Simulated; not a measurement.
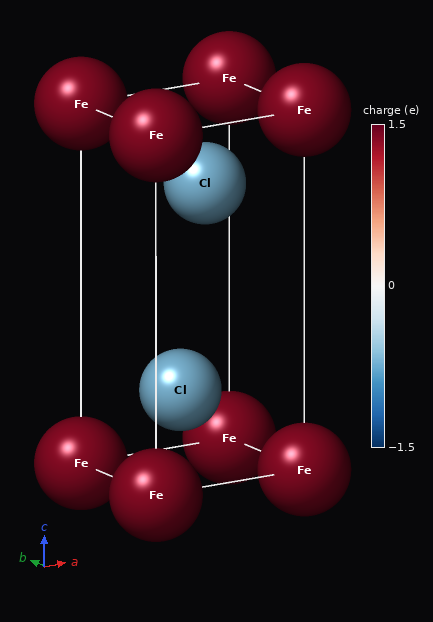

The crystal in a spheres-only representation, seen slightly off an axis. The simulation cell is outlined; an atom on or near a face, edge or corner is repeated at each equivalent position. The atoms of this FeCl2 cell are coloured by their Bader charge.

Electronic-structure method: DFT, PAW plane waves, HSE06. Parameters: plane-wave cutoff 420 eV, a 6×6×3 sampling of the Brillouin zone, Fermi-Dirac smearing of 0.1 eV, collinear spins. The state is ferromagnetic.

**Which atoms are positive and which negative?**

Most positive: Fe; most negative: Cl. Charges: about Fe +1.4 e; Cl -0.7 e.

Provenance: a structure as deposited in the Crystallography Open Database, scaled to 102.4 % of the listed volume; not relaxed. It was the input of a calculation with the program.

Cost: the run behind this (3 atoms in its input) took 56 s of wall time on 2 threads (processor not recorded). The program was a development build.
